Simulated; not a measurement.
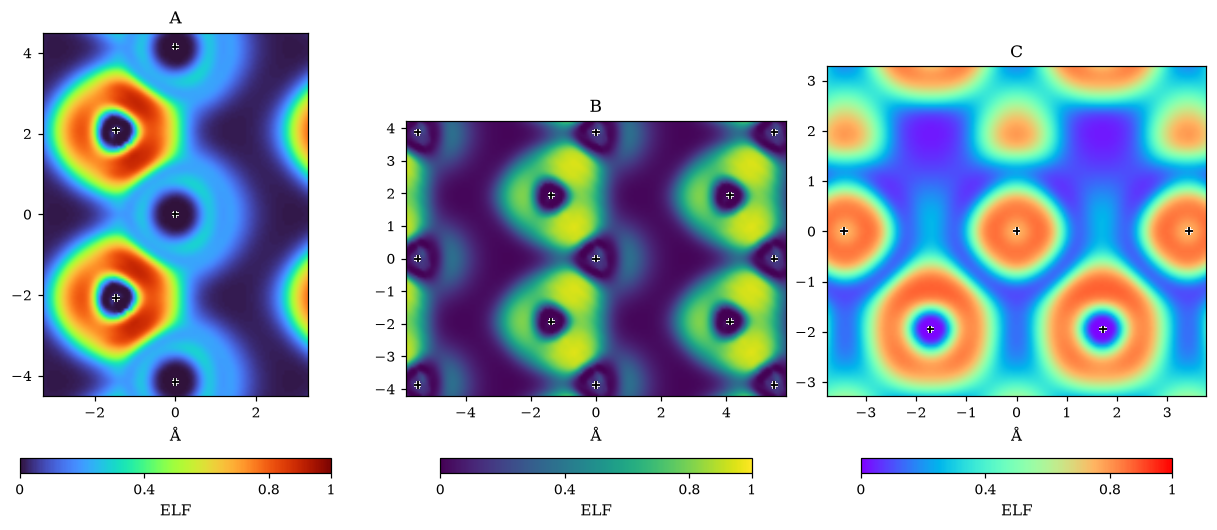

The electron localisation function of 3 systems, each on a plane through atoms (crosses mark nuclei in the plane).

Theory: DFT PBEsol, scalar-relativistic, plane waves, PAW.

System 1: HfS, the (110) plane of the conventional cell. Space group P-6m2; a cell that goes back to a database of computed crystals (as listed there, or changed since), not necessarily the ambient phase; computed pressure about −3 GPa in this cell.

```
Hf S
1.0
     3.38520    0.00000    0.00000
    -1.69260    2.93167    0.00000
     0.00000    0.00000    3.42924
Hf S
1 1
Direct
  0.00000 0.00000 0.00000
  0.66667 0.33333 0.50000
```

System 2: AlP, the (011) plane of the conventional cell. Space group F-43m.

```
Al P
1.0
     5.47035    0.00000    0.00000
     0.00000    0.00000   -5.47035
     0.00000    5.47035    0.00000
Al P
4 4
Direct
  0.50000 0.50000 0.00000
  0.00000 0.50000 0.50000
  0.00000 0.00000 0.00000
  0.50000 0.00000 0.50000
  0.75000 0.75000 0.25000
  0.25000 0.75000 0.75000
  0.25000 0.25000 0.25000
  0.75000 0.25000 0.75000
```

System 3: InP, the (011) plane of the conventional cell. Space group F-43m.

```cif
data_structure
_symmetry_space_group_name_H-M 'P 1'
_symmetry_Int_Tables_number 1
_cell_length_a 5.8782
_cell_length_b 5.8782
_cell_length_c 5.8782
_cell_angle_alpha 90.000
_cell_angle_beta 90.000
_cell_angle_gamma 90.000
_cell_volume 203.11
loop_
_atom_site_label
_atom_site_type_symbol
_atom_site_fract_x
_atom_site_fract_y
_atom_site_fract_z
_atom_site_occupancy
In1 In 0.50000 0.50000 0.00000 1
In2 In 0.00000 0.50000 0.50000 1
In3 In 0.00000 0.00000 0.00000 1
In4 In 0.50000 0.00000 0.50000 1
P1 P 0.75000 0.75000 0.25000 1
P2 P 0.25000 0.75000 0.75000 1
P3 P 0.25000 0.25000 0.25000 1
P4 P 0.75000 0.25000 0.75000 1
```

**Which map belongs to which system?**

Panel A is system 3, InP: the plane holds In and P. In–P (2.55 Å): the ELF peaks at about 0.90 in the valence shell of P, 0.8 Å from its nucleus, and is about 0.55 at the midpoint. Panel B is system 2, AlP: the plane holds Al and P. Al–P (2.37 Å): the ELF peaks at about 0.95 between the atoms, as expected for a covalent bond. Panel C is system 1, HfS: the plane holds Hf and S. Hf–S (2.60 Å): the ELF peaks at about 0.85 in the valence shell of S, 0.8 Å from its nucleus, and is about 0.30 at the midpoint (no localised pair shows between them).

Wall-clock times with 2 atoms in the input: PBEsol cell relaxation (2 runs), 6.1 to 15 s each on one thread of Arm Neoverse N1; PBEsol single point, 30 s on one thread of Intel Xeon at 2.5 GHz (Skylake/Cascade Lake). Launch command of the longest: `dft run input.yaml --threads 1 --pin off --max-ram 2560MiB --backend cpu --events-out ev --progress --plain --runs-dir out`. Each time covers all that its run computed. The hosts were shared, so the times are rough. The program was a development build.
